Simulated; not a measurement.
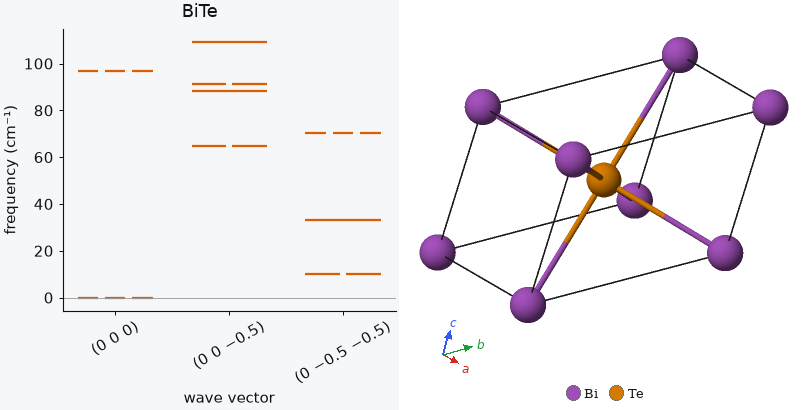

How it was computed, with an electronic-structure code: harmonic phonon frequencies at the irreducible points of a q mesh with atoms at rest in the given cell, q in fractions of the reciprocal cell vectors, no long-range term at q = 0, imaginary frequencies are negative, the first points where there are many; plane waves with PAW datasets. Level: PBEsol, no spin polarisation.

- wave cutoff: 420 eV
- k mesh: 12×12×12
- occupations: Fermi–Dirac
- smearing width: 0.15 eV
- pressure: 0 GPa
- phonon method: linear response
- q mesh: 2×2×2

Starting cell:
```yaml
crystal:
  lattice:
    - [0.00000, 3.20058, 3.20058]
    - [3.20058, 0.00000, 3.20058]
    - [3.20058, 3.20058, 0.00000]
  atoms:
    - { symbol: Bi, position: [0.00000, 0.00000, 0.00000] }
    - { symbol: Te, position: [0.50000, 0.50000, 0.50000] }
```

Figure. Phonon frequencies at several wave vectors (in fractions of the reciprocal vectors of the given cell) for BiTe, space group Fm-3m (No. 225). Imaginary frequencies are drawn as negative. The cell is drawn beside the plot.

No frequency is imaginary, so the structure is stable to these displacements at the wave vectors computed. The highest mode among the wave vectors computed lies at 109.4 cm⁻¹, at (0 0 −0.5).

Caveats: levels loosely converged; metal sensitive to the k mesh.

The PBEsol phonon run behind this took 1.9 min of wall time on 2 threads of AMD EPYC 7B13 (Zen 3), with a peak memory of 1.8 GiB. Command: `dft run input.yaml --threads 2 --pin off --max-ram 7168MiB --backend cpu --events-out ev --progress --plain --runs-dir out`. The host was shared with other jobs. The program was a development build.
